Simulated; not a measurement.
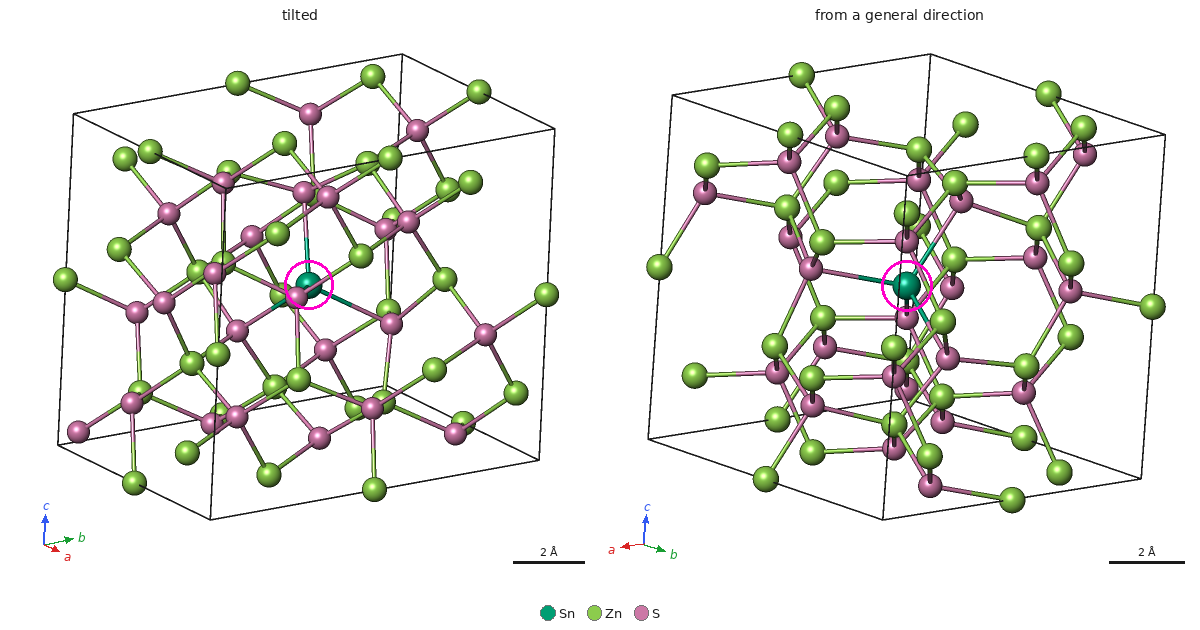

Ball-and-stick drawing of the structure, looking slightly off an axis and from a general direction. The parallelepiped is the supercell. The host is ZnS, in a cell of 48 sites, and the cell is neutral. A ring marks the defect's site.

**What defect is present?**

Tin on a zinc site (a substitutional impurity). It is bonded to four S in a tetrahedral arrangement at about 2.7 Å.

The atoms were relaxed in the host's cell with DFT PBE, scalar-relativistic, plane waves, PAW.

Run time: a run of the PBE relaxation behind this needed 3.7 min of wall time on 4 threads of Arm Neoverse V1. Shared machine; development build.
